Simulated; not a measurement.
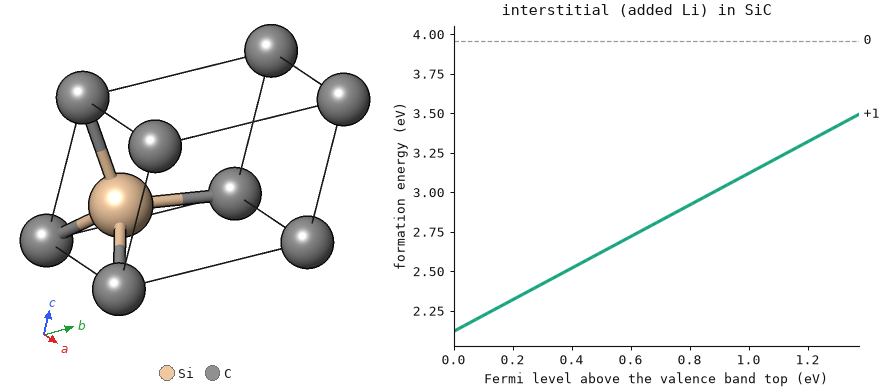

Calculation: charge states of a point defect in a periodic supercell, each relaxed, energies over the elements' standard states with the Fermi level at the host's valence band top, point-charge and potential alignment terms added, no band filling term, levels over that top; plane waves with PAW datasets; energies extrapolated to zero smearing. Level: PBE, allowed.

- host atoms in supercell: 16
- wave cutoff: 420 eV
- k mesh: 3×3×3
- occupations: Gaussian
- smearing width: 0.01 eV
- k shift: (0, 0, 0) (mesh steps)
- start displacement: 0 Å
- defect kind: interstitial
- removed element: none
- added element: Li
- defect place: (0.5, 0.5, 0.5) (fraction of the host cell vector)
- host gap: 1.373 eV
- static dielectric xx yy zz: (10.39, 10.39, 10.39)

Cell as given: a = 3.097 Å, b = 3.097 Å, c = 3.097 Å, α = 60.00°, β = 60.00°, γ = 60.00°; 2 atoms.

Caption: Formation energy of each charge state against the Fermi level for interstitial (added Li) in SiC. The thick line follows the lowest charge state; the axis spans the host's computed gap. The cell is drawn beside the plot.

Of the charges run, +1 is the lowest at every Fermi level in the gap, so no transition level between them lies inside it. Of the charges run, the lowest is +1 at the valence band top, +1 at mid-gap and +1 at the conduction band bottom, 1.37 eV higher. With the Fermi level at mid-gap the formation energy is 2.8 eV against the elements' standard states.

Keep in mind: charged cell in a neutralising background; coarse k mesh; fractional moment from partly filled bands; narrow smearing for a metal; odd k mesh can miss points on the zone edge; potential alignment in doubt; small supercell; symmetry that the supercell leaves at the site kept.

Input of one of the runs behind the figure:
```
crystal:
  lattice:
    - [0.0, 4.3797259407, -4.3797259407]
    - [4.3797259407, 4.3797259407, 0.0]
    - [4.3797259407, 0.0, -4.3797259407]
  atoms:
    - { symbol: Si, position: [0.3763701127, 0.3763701127, 0.3763701127] }
    - { symbol: Si, position: [0.3763701127, 0.870889662, 0.3763701127] }
    - { symbol: Si, position: [0.870889662, 0.3763701127, 0.3763701127] }
    - { symbol: Si, position: [0.8820141399, 0.8820141399, 0.3539575802] }
    - { symbol: Si, position: [0.3763701127, 0.3763701127, 0.870889662] }
    - { symbol: Si, position: [0.3539575802, 0.8820141399, 0.8820141399] }
    - { symbol: Si, position: [0.8820141399, 0.3539575802, 0.8820141399] }
    - { symbol: Si, position: [0.8820141399, 0.8820141399, 0.8820141399] }
    - { symbol: C, position: [0.5016531025, 0.5016531025, -0.0016531025] }
    - { symbol: C, position: [0.5016531025, -0.0016531025, -0.0016531025] }
    - { symbol: C, position: [0.9983468975, 0.5016531025, -0.0016531025] }
    - { symbol: C, position: [1.0, 0.0, 0.0] }
    - { symbol: C, position: [0.5, 0.5, 0.5] }
    - { symbol: C, position: [0.5016531025, -0.0016531025, 0.5016531025] }
    - { symbol: C, position: [0.9983468975, 0.5016531025, 0.5016531025] }
    - { symbol: C, position: [0.9983468975, -0.0016531025, 0.5016531025] }
    - { symbol: Li, position: [0.75, 0.75, 0.75] }
  host:
    lattice:
      - [0.0, 2.1898629703, 2.1898629703]
      - [2.1898629703, 0.0, 2.1898629703]
      - [2.1898629703, 2.1898629703, 0.0]
    atoms:
      - { symbol: Si, position: [0.25, 0.25, 0.25] }
      - { symbol: C, position: [0.0, 0.0, 0.0] }
total_charge: 1
basis:
  ecutwfc: 420
  xc_grid: 2
kpoints:
  mp_grid: { grid: [3, 3, 3], shift: [0.0, 0.0, 0.0] }
hamiltonian:
  xc: pbe
scf:
  occupations: { method: gaussian, width: 0.01 }
output:
  forces: true
  stress: false
  eigenvalues: true
  charged_corrections:
    defect_position: [0.75, 0.75, 0.75]
    epsilon: [[10.3878, 0.0, 0.0], [0.0, 10.3878, 0.0], [0.0, 0.0, 10.3878]]
relax:
  adjacent_minimum: "off"
  f_tol: 0.025
  max_steps: 45
```

Command:
```bash
dft run input.yaml --threads 4 --pin off --max-ram 8192MiB --backend cpu --events-out ev --progress --plain --runs-dir out
```

Wall times: PBE single point (16 atoms), 0.99 s on 4 threads of AMD EPYC 7R43 (Zen 3); PBE relaxation (2 runs, 17 atoms), 4.5 to 17 s each on 4 threads of Arm Neoverse V1. Each time covers all that its run computed. The machines were shared, so the times are rough. The program was a development build.
